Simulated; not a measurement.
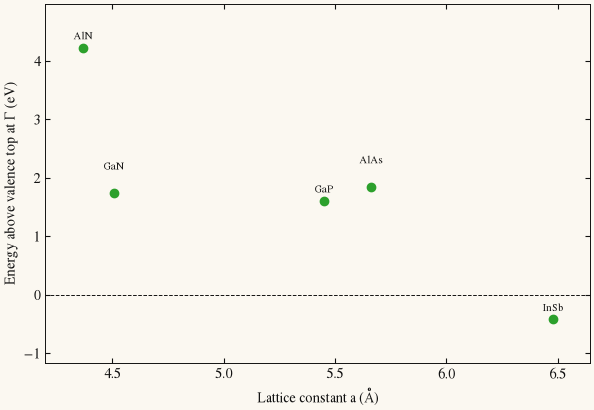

Lowest conduction level at Γ, counted from the valence-band top at Γ, for five zincblende crystals against the lattice constant, each in its database cell. A negative value at Γ means that the s-like level, then filled, lies under the p-like triplet: the bands are inverted and there is no gap. All by LAPW with LDA, without spin-orbit coupling, no moments; potentials: all-electron LAPW.

**Does the value at Γ follow the lattice constant?**

Loosely: it tends to fall by about 1.6 eV per Å (correlation −0.84). More than one element changes from compound to compound, so size isn't the only cause. The lowest value is −0.42 eV (InSb) and the highest 4.23 eV (AlN).

| compound | a (Å) | k mesh | Γ (eV) | smallest gap found (eV) |
| --- | --- | --- | --- | --- |
| AlN | 4.368 | 10×10×10 | 4.23 | 3.24 |
| GaN | 4.507 | 10×10×10 | 1.74 | 1.74 |
| GaP | 5.451 | 12×12×12 | 1.61 | 1.44 |
| AlAs | 5.661 | 10×10×10 | 1.85 | 1.35 |
| InSb | 6.478 | 9×9×9 | −0.42 | none |

Spin-orbit coupling is left out, which matters for Sb, In and As. LDA, GGA and most meta-GGA functionals understate gaps. The usual form of AlN is wurtzite. The usual form of GaN is wurtzite. GaP: measured GaP has its conduction bottom near X; the order of its valleys hangs on the functional and the volume. Measured InSb has a positive gap at its own volume; this functional understates it. The cells are as the databases list them, so they lie at different pressures for this functional. In AlN, GaP and AlAs the smallest gap lies off the points plotted.

Cost: 5 timed runs behind this (inputs of 2 atoms) took 11 to 30 s of wall time each (median 17 s), on one thread of Arm Neoverse V1 (where recorded). Some hosts were shared with other jobs. The program was a development build.
